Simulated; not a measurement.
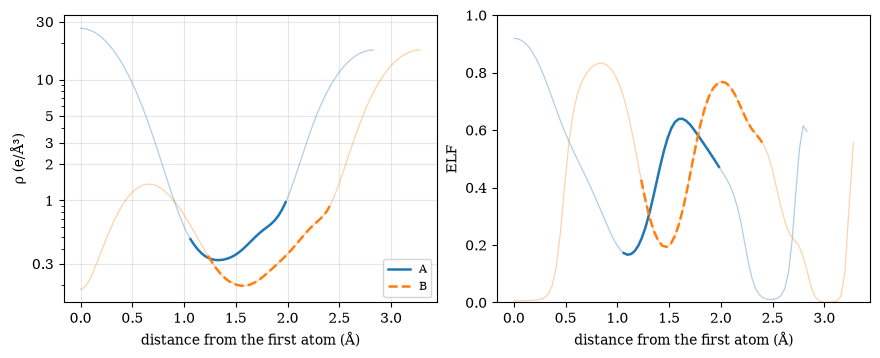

The picture shows: BaCd15Te16 (cell with a defect). Valence pseudo-density and ELF along straight lines between neighbouring atoms. Thin, pale parts lie inside the atomic spheres.

Method: DFT PBE, scalar-relativistic, plane waves, PAW.

Core electrons are frozen (PAW), and the valence fields are smoothed inside the atomic spheres.

**Which curve belongs to which contact (Ba–Te and Cd–Te)? The first atom named is at distance zero.**

Curve A: Cd–Te (2.83 Å): the density is about 0.33 e/Å³ at the midpoint; the ELF is about 0.50 at the midpoint. Curve B: Ba–Te (3.28 Å): ρ is about 0.2 e/Å³ halfway; the ELF peaks at about 0.75 in the valence shell of Te, 1.3 Å from its nucleus, and drops to about 0.20 between the two atoms (no shared electron pair shows on this line).

The PBE relaxation behind this (32 atoms in its input) needed 95 s of wall time on 4 threads of Intel Xeon 6975P-C (Granite Rapids), with a peak memory of 3.8 GiB. The host was shared with other jobs. The program was a development build.
